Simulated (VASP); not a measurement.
## Energy of Zr along an even scaling of the cell

System: Zr (1 atom in the cell).
Method: Kohn-Sham DFT of a periodic cell, PBE, VASP PAW PBE potentials, recommended, no spin polarisation (VASP 6.6.1).

The 7 runs differ only in the geometry, by an even scaling of the cell at fixed fractional positions. The structure derives from an entry of the Crystallography Open Database.

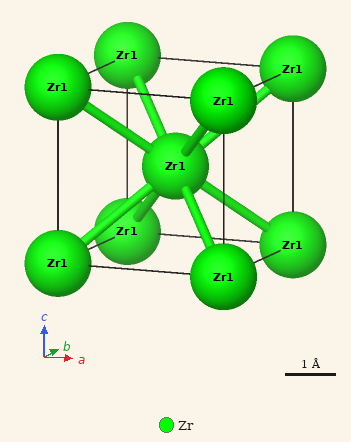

Figure 1. The structure of run 4 (ball-and-stick view of the cell 2 times as large as that of the calculation, set on its symmetry axes, seen slightly off an axis; atoms are numbered from 1 in the order of the input).

**INCAR of run 4**
```
  ALGO = Normal
  EDIFF = 1E-7
  ENCUT = 520
  GGA = PE
  ISIF = 2
  ISMEAR = -1
  LASPH = T
  LCHARG = T
  LELF = T
  LREAL = F
  LVHAR = T
  LWAVE = F
  NBANDS = 12
  NELM = 60
  PREC = Accurate
  SIGMA = 0.05
```

**KPOINTS of run 4**
```
k-points
0
Gamma
  10 10 10
```

**POSCAR of run 4**
```
Zr
1.0
   -1.8100000000      1.8100000000      1.8100000000
    1.8100000000     -1.8100000000      1.8100000000
    1.8100000000      1.8100000000     -1.8100000000
Zr
1
Direct
    0.0000000000      0.0000000000      0.0000000000
```

Command:
```bash
cat potpaw_PBE.64/Zr_sv/POTCAR > POTCAR
mpirun -np 1 vasp_std > vasp.out
```

Run 5 has the same physical settings and fractional positions; its lattice vectors (Å) are:
```
  -1.821987    1.821987    1.821987
   1.821987   -1.821987    1.821987
   1.821987    1.821987   -1.821987
```

**Results, with one run withheld**

```csv
run,volume per atom (Å³),"free energy per atom, from the lowest run given (meV)",pressure (GPa)
1,22.296,2.55,1.74
2,22.770,0.00,−0.13
3,23.245,2.71,−1.81
4,23.719,10.18,−3.34
5,24.193,?,?
6,24.668,37.93,−6.08
7,25.142,57.62,−7.31
```

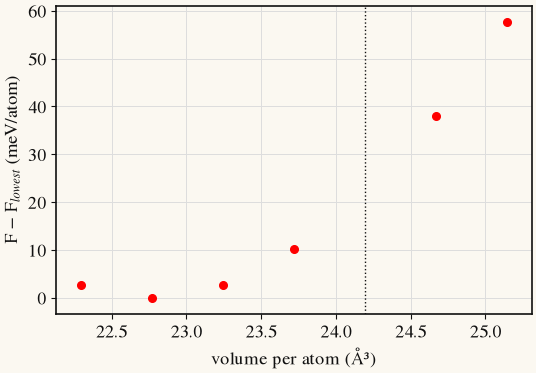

Figure 2. Free energy per atom of the runs given; the dotted line marks run 5.

Fit the runs given and predict run 5.

A cubic polynomial in V^(−2/3) (the Birch–Murnaghan form), fitted to the 6 runs given, misses them by at most 0.03 meV per atom. With x = V^(−2/3) − 0.12153 Å⁻², it reads F = 7.9198 − 5303.9 x + 9.0195e+05 x² − 3.7765e+06 x³ (meV per atom). At run 5 it gives 22.01 meV per atom, and the run itself gives 22.02. The slope of the fit gives a pressure −dF/dV of −4.71 GPa there, and the run prints −4.76 GPa. The two needn't agree exactly: the fit is approximate, and the printed stress carries an error of its own. The fit has its minimum at 22.757 Å³ per atom, where V d²F/dV² gives 84.2 GPa: the bulk modulus at this level, since symmetry fixes the shape and the positions.

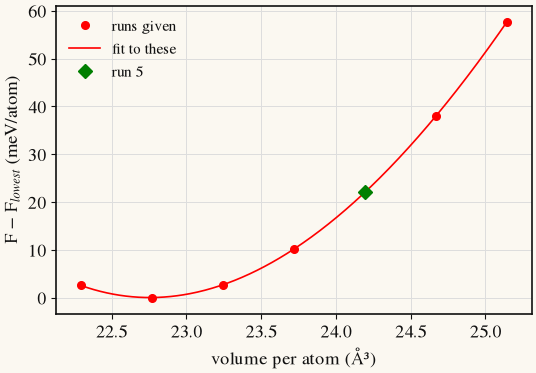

Figure 3. The fit and the withheld run.

**OSZICAR and lines of OUTCAR (run 5)**
```
N       E                     dE             d eps       ncg     rms          rms(c)
DAV:   1     0.894023348995E+02    0.89402E+02   -0.68562E+03  1136   0.983E+02
DAV:   2    -0.555180774873E+01   -0.94954E+02   -0.92158E+02  1320   0.272E+02
DAV:   3    -0.873578066166E+01   -0.31840E+01   -0.31140E+01  1740   0.404E+01
DAV:   4    -0.878295535534E+01   -0.47175E-01   -0.47164E-01  1328   0.467E+00
DAV:   5    -0.878338233453E+01   -0.42698E-03   -0.42697E-03  1604   0.392E-01    0.940E+00
DAV:   6    -0.847776395927E+01    0.30562E+00   -0.39705E-01  1220   0.575E+00    0.363E+00
DAV:   7    -0.842251330831E+01    0.55251E-01   -0.19810E-01  1368   0.383E+00    0.659E-01
DAV:   8    -0.842522168688E+01   -0.27084E-02   -0.11626E-02  1356   0.121E+00    0.121E-01
DAV:   9    -0.842522001104E+01    0.16758E-05   -0.50980E-04  1476   0.201E-01    0.236E-02
DAV:  10    -0.842520885770E+01    0.11153E-04   -0.27818E-05  1400   0.537E-02    0.182E-02
DAV:  11    -0.842520729794E+01    0.15598E-05   -0.25813E-06  1368   0.169E-02    0.229E-03
DAV:  12    -0.842520732074E+01   -0.22794E-07   -0.79579E-08  1056   0.243E-03
   1 F= -.84252073E+01 E0= -.84169939E+01  d E =-.164268E-01
[... from OUTCAR:]
  free energy    TOTEN  =        -8.42520732 eV
  energy without entropy =       -8.40878053  energy(sigma->0) =       -8.41699393
 E-fermi :   8.3355     XC(G=0): -10.9033     alpha+bet :-15.3380
  free  energy   TOTEN  =        -8.4252073207 eV
  energy  without entropy=       -8.4087805304  energy(sigma->0) =       -8.41699393
```

Wall-clock times: PBE single point, 5.3 s; PBE equation of state (6 runs), 11 to 13 s each. They ran on one MPI rank of Intel Xeon Platinum 8559C (Emerald Rapids). The times give a sense of scale, and aren't a controlled comparison. The hosts were shared with other jobs.
